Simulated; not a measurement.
```yaml
crystal:
  lattice:
    - [4.88913, 0.00000, 0.00000]
    - [-2.44457, 4.23411, 0.00000]
    - [0.00000, 0.00000, 3.90407]
  atoms:
    - { symbol: Co, position: [0.16642, 0.33284, 0.75000] }
    - { symbol: Co, position: [0.66716, 0.83358, 0.75000] }
    - { symbol: Co, position: [0.16642, 0.83358, 0.75000] }
    - { symbol: Co, position: [0.83358, 0.66716, 0.25000] }
    - { symbol: Co, position: [0.33284, 0.16642, 0.25000] }
    - { symbol: Co, position: [0.83358, 0.16642, 0.25000] }
    - { symbol: Si, position: [0.66667, 0.33333, 0.75000] }
    - { symbol: Si, position: [0.33333, 0.66667, 0.25000] }
```

Space group P6₃/mmc; a structure from a database of computed crystals, not necessarily the ambient phase; computed without spin polarisation.

Theory: DFT PBEsol, scalar-relativistic, plane waves, PAW.

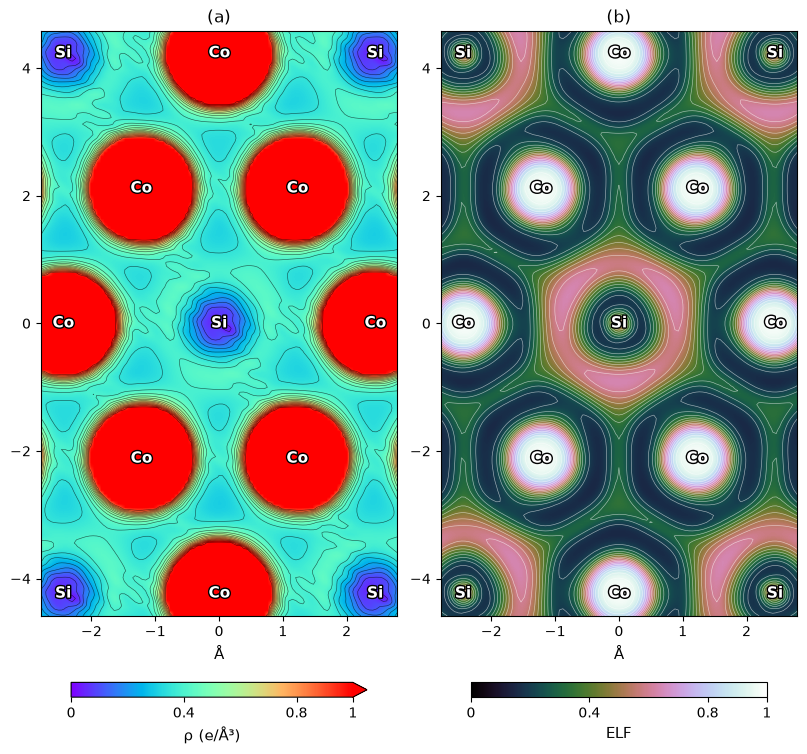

Co₃Si. (a) valence electron density; (b) electron localisation function on the (001) plane of the conventional cell.

In a PAW calculation such maps are meaningful between the atoms, not at the nuclei.

### Interpret the plot.

The section cuts through Co and Si sites.
Co–Co (2.44 Å): ρ at the midpoint is about 0.38 e/Å³; the ELF is about 0.30 at the midpoint (no shared electron pair shows on this line).
Between the atoms the lowest density in this plane is 0.3 e/Å³.
The features right at Co lie inside the PAW spheres, where the map follows smoothed inner orbitals and isn't to be read closely.

The PBEsol single point behind this (8 atoms in its input) took 7 s of wall time on 2 threads of AMD EPYC 9R45 (Zen 5), with a peak memory of 0.71 GiB. Launch command: `dft run input.yaml --threads 2 --pin off --max-ram 5120MiB --backend cpu --events-out ev --progress --plain --runs-dir out`. The host was shared, and the program was a development build.
